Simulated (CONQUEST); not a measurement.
CoO: single-point calculation (part 2 of 2)

Continued. System: CoO (P1, 8 atoms in the cell). Method: Kohn-Sham DFT of a periodic cell, PBE, PseudoDojo NC PBE, spin-polarised (CONQUEST 1.3); 8×5×5 k-mesh, fermi-dirac of 0.05 eV, collinear spins. The structure derives from a Materials Project entry. It belongs to a series of runs on one base structure; here: atoms moved at random by about 0.05 A.

Geometry of the input (Å; fractional positions):
```
3.1976  0.0000  0.0000
0.0000  5.2287  0.0000
0.0000  0.0000  5.5385
Co 0.0095  0.4959  0.6680
Co 0.5095  0.4959  0.1680
Co 0.0011  0.0013  0.0058
Co 0.5011  0.0013  0.5058
O  0.4918  0.8625  0.1713
O  0.9918  0.8625  0.6713
O  0.4846  0.3706  0.4921
O  0.9846  0.3706  0.9921
```

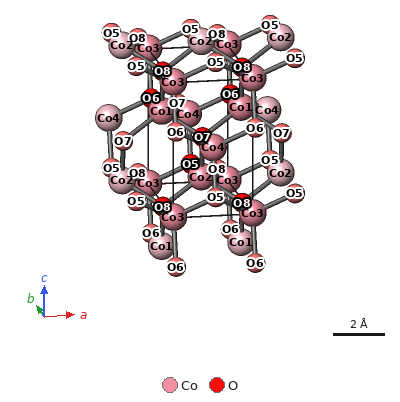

**Figure 1.** The input geometry (ball-and-stick view of the cell of the calculation, seen slightly off an axis; neighbours outside the cell are drawn fainter; atoms are numbered from 1 in the order of the input).

## What the program printed, continued
```
          Spin polarisation (NeUP - NeDN)  :        11.773478533300413
    PulayMixSC: Pulay iteration    16 residual:              0.68890E-03
          Harris-Foulkes Energy            :      -678.094303939544830 Ha
          GroundState Energy (E-(1/2)TS)   :      -678.095475773549651 Ha
          Free Energy (E-TS)               :      -678.096647607554473 Ha
          DFT Total Energy                 :      -678.094256213394374 Ha
          Total number of electrons        :        92.000025847160956
          Number of electrons spin up      :        51.906871473502186
          Number of electrons spin down    :        40.093154373658770
          Spin polarisation (NeUP - NeDN)  :        11.813717099843416
    PulayMixSC: Pulay iteration    17 residual:              0.80510E-04
          Harris-Foulkes Energy            :      -678.094352304350764 Ha
          GroundState Energy (E-(1/2)TS)   :      -678.095508905326824 Ha
          Free Energy (E-TS)               :      -678.096665506302884 Ha
          DFT Total Energy                 :      -678.093937343312064 Ha
          Total number of electrons        :        92.000025927088132
          Number of electrons spin up      :        51.915084387943608
          Number of electrons spin down    :        40.084941539144523
          Spin polarisation (NeUP - NeDN)  :        11.830142848799085
    PulayMixSC: Pulay iteration    18 residual:              0.13525E-03
    PulayMixSC: Pulay iteration is reset !!  at  18 th iteration
          Harris-Foulkes Energy            :      -678.094368102712224 Ha
          GroundState Energy (E-(1/2)TS)   :      -678.095517289501799 Ha
          Free Energy (E-TS)               :      -678.096666476291261 Ha
          DFT Total Energy                 :      -678.093993666806682 Ha
          Total number of electrons        :        92.000026608599001
          Number of electrons spin up      :        51.912640329393454
          Number of electrons spin down    :        40.087386279205539
          Spin polarisation (NeUP - NeDN)  :        11.825254050187915
    PulayMixSC: Pulay iteration    19 residual:              0.12625E-03
          Harris-Foulkes Energy            :      -678.094861973499746 Ha
          GroundState Energy (E-(1/2)TS)   :      -678.096077252071154 Ha
          Free Energy (E-TS)               :      -678.097292530642449 Ha
          DFT Total Energy                 :      -678.077178194858675 Ha
          Total number of electrons        :        92.000026771553223
          Number of electrons spin up      :        51.910726558976194
          Number of electrons spin down    :        40.089300212577037
          Spin polarisation (NeUP - NeDN)  :        11.821426346399157
    PulayMixSC: Pulay iteration    20 residual:              0.74714E-03
          Harris-Foulkes Energy            :      -678.094370642348849 Ha
          GroundState Energy (E-(1/2)TS)   :      -678.095517418644363 Ha
          Free Energy (E-TS)               :      -678.096664194939876 Ha
          DFT Total Energy                 :      -678.094080865395654 Ha
          Total number of electrons        :        92.000026596796587
          Number of electrons spin up      :        51.912109613990623
          Number of electrons spin down    :        40.087916982805964
          Spin polarisation (NeUP - NeDN)  :        11.824192631184658
    PulayMixSC: Pulay iteration    21 residual:              0.10771E-03
          Harris-Foulkes Energy            :      -678.094369476990323 Ha
          GroundState Energy (E-(1/2)TS)   :      -678.095515270105693 Ha
          Free Energy (E-TS)               :      -678.096661063221177 Ha
          DFT Total Energy                 :      -678.094175306375973 Ha
          Total number of electrons        :        92.000026902996751
          Number of electrons spin up      :        51.911340284356015
          Number of electrons spin down    :        40.088686618640736
          Spin polarisation (NeUP - NeDN)  :        11.822653665715279
    PulayMixSC: Pulay iteration    22 residual:              0.87908E-04
          Harris-Foulkes Energy            :      -678.094366397224007 Ha
          GroundState Energy (E-(1/2)TS)   :      -678.095511145221849 Ha
          Free Energy (E-TS)               :      -678.096655893219690 Ha
          DFT Total Energy                 :      -678.094320310285866 Ha
          Total number of electrons        :        92.000027105674349
          Number of electrons spin up      :        51.910766944967399
          Number of electrons spin down    :        40.089260160706957
          Spin polarisation (NeUP - NeDN)  :        11.821506784260443
    PulayMixSC: Pulay iteration    23 residual:              0.44562E-04
          Harris-Foulkes Energy            :      -678.094368960570023 Ha
          GroundState Energy (E-(1/2)TS)   :      -678.095512252282219 Ha
          Free Energy (E-TS)               :      -678.096655543994416 Ha
          DFT Total Energy                 :      -678.094341163682998 Ha
          Total number of electrons        :        92.000027109376617
          Number of electrons spin up      :        51.910331303819554
          Number of electrons spin down    :        40.089695805557071
          Spin polarisation (NeUP - NeDN)  :        11.820635498262483
    PulayMixSC: Pulay iteration    24 residual:              0.30682E-04
          Harris-Foulkes Energy            :      -678.094368287954694 Ha
          GroundState Energy (E-(1/2)TS)   :      -678.095511457806424 Ha
          Free Energy (E-TS)               :      -678.096654627658268 Ha
          DFT Total Energy                 :      -678.094367862130184 Ha
          Total number of electrons        :        92.000027123744118
          Number of electrons spin up      :        51.910306904227774
          Number of electrons spin down    :        40.089720219516344
          Spin polarisation (NeUP - NeDN)  :        11.820586684711429
    PulayMixSC: Pulay iteration    25 residual:              0.51806E-05
          Harris-Foulkes Energy            :      -678.094368960274323 Ha
          GroundState Energy (E-(1/2)TS)   :      -678.095511623578545 Ha
          Free Energy (E-TS)               :      -678.096654286882654 Ha
          DFT Total Energy                 :      -678.094368883394623 Ha
          Total number of electrons        :        92.000027345849247
          Number of electrons spin up      :        51.910658502655863
          Number of electrons spin down    :        40.089368843193391
          Spin polarisation (NeUP - NeDN)  :        11.821289659462472
    PulayMixSC: Pulay iteration    26 residual:              0.27489E-05
          Harris-Foulkes Energy            :      -678.094369532637984 Ha
          GroundState Energy (E-(1/2)TS)   :      -678.095511999379710 Ha
          Free Energy (E-TS)               :      -678.096654466121436 Ha
          DFT Total Energy                 :      -678.094369374794951 Ha
          Total number of electrons        :        92.000026797858226
          Number of electrons spin up      :        51.910891139216673
          Number of electrons spin down    :        40.089135658641545
          Spin polarisation (NeUP - NeDN)  :        11.821755480575128
    PulayMixSC: Pulay iteration    27 residual:              0.28009E-05
          Harris-Foulkes Energy            :      -678.094370141528998 Ha
          GroundState Energy (E-(1/2)TS)   :      -678.095512290020565 Ha
          Free Energy (E-TS)               :      -678.096654438512019 Ha
          DFT Total Energy                 :      -678.094370138876684 Ha
          Total number of electrons        :        92.000026593144071
          Number of electrons spin up      :        51.911096245052924
          Number of electrons spin down    :        40.088930348091139
          Spin polarisation (NeUP - NeDN)  :        11.822165896961785
    PulayMixSC: Pulay iteration    28 residual:              0.10744E-05
          Harris-Foulkes Energy            :      -678.094370980327767 Ha
          GroundState Energy (E-(1/2)TS)   :      -678.095512814685094 Ha
          Free Energy (E-TS)               :      -678.096654649042421 Ha
          DFT Total Energy                 :      -678.094370979081987 Ha
          Total number of electrons        :        92.000026375432157
          Number of electrons spin up      :        51.911305237527380
          Number of electrons spin down    :        40.088721137904777
          Spin polarisation (NeUP - NeDN)  :        11.822584099622603
    PulayMixSC: Pulay iteration    29 residual:              0.41628E-06
    PulayMixSC: Reached SCF tolerance of  0.41628E-06 after     29 iterations
      | Number of electrons (u/d)=        51.911305       40.088721
      |* band energy as 2Tr[K.H] =      -110.215495115609784 Ha
      |  screened ion-ion energy =      -538.067622517505924 Ha
      |  Ha correction           =        -3.723683714227056 Ha
      |  XC correction           =       -26.087572315779699 Ha
      | GS Energy as E-(1/2)TS   =      -678.095512814685094 Ha
      | Free Energy as E-TS      =      -678.096654649042421 Ha
      |* Harris-Foulkes energy   =      -678.094370980327767 Ha
      |* DFT total energy        =      -678.094370979081987 Ha
      |  estimated accuracy      =        -0.000000001245780 Ha

    force: Forces on atoms (Ha/a0)
    force:  Atom   X              Y              Z
    force:     1  -0.0078565172  -0.0035589828  -0.0060284233
    force:     2  -0.0078565953  -0.0035589119  -0.0060284508
    force:     3  -0.0028383207  -0.0073763317  -0.0005648976
    force:     4  -0.0028384312  -0.0073752167  -0.0005659533
    force:     5   0.0024070242   0.0108671348   0.0009321481
    force:     6   0.0024070688   0.0108673368   0.0009316485
    force:     7   0.0081988660   0.0003604032   0.0062113329
    force:     8   0.0081989278   0.0003606943   0.0062111938

    force: Maximum force :        0.01086734(Ha/a0) on atom         6 in y direction
    force: Force Residual:        0.01005240 Ha/a0
    force: Total stress:         -0.96141261     1.22777227     1.13329389 GPa
                             1.22777227    -5.76394258     0.72172877
                             1.13329389     0.72172877    -3.76598407
    force: Average pressure:      3.49711309 GPa

    force: Finished force
    get_E_and_F: Change in energy during last step of electronic optimisation: -0.83880E-06

    BIBLIOGRAPHY: Please consider citing the following references in the conquest.bib file

    CONQUEST:         Bowler2002pt, Miyazaki2004, Nakata2020
    Basis:            Bowler2019
    DM:               Bowler:2006xr
    Pseudopotentials: Hamann2013, Bowler2019
    XC functional:    Perdew1996
```

## File coords.dat
```
    6.0426746997     0.0000000000     0.0000000000
    0.0000000000     9.8808293371     0.0000000000
    0.0000000000     0.0000000000    10.4662195913
8
  0.0094775000   0.4959470000   0.6680055000 1 T T T
  0.5094775000   0.4959470000   0.1680055000 1 T T T
  0.0010790000   0.0012790000   0.0058400000 1 T T T
  0.5010790000   0.0012790000   0.5058400000 1 T T T
  0.4918050000   0.8624600000   0.1712930000 2 T T T
  0.9918050000   0.8624600000   0.6712930000 2 T T T
  0.4846480000   0.3705840000   0.4920520000 2 T T T
  0.9846480000   0.3705840000   0.9920520000 2 T T T
```

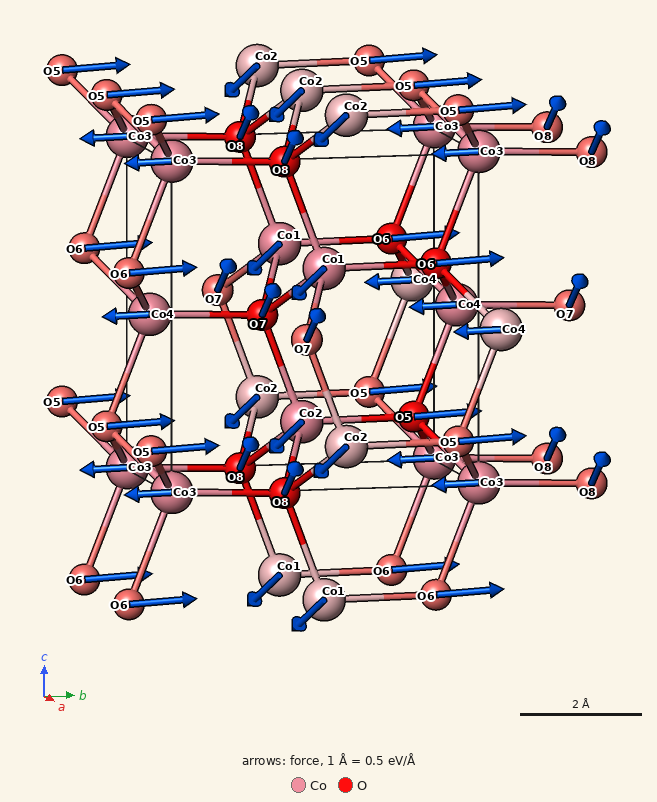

**Figure 2.** Forces on the atoms as blue arrows (ball-and-stick view of the cell of the calculation, seen slightly off an axis; neighbours outside the cell are drawn fainter; atoms are numbered from 1 in the order of the input). The largest act on O5, O6 (0.57 eV/Å); Co1, Co2 (0.54 eV/Å); O7, O8 (0.53 eV/Å); Co3, Co4 (0.41 eV/Å). The geometry is not a stationary point of this energy.

Hardware: one thread of Intel Xeon Platinum 8488C (Sapphire Rapids). Command: `OMP_NUM_THREADS=1 Conquest`.
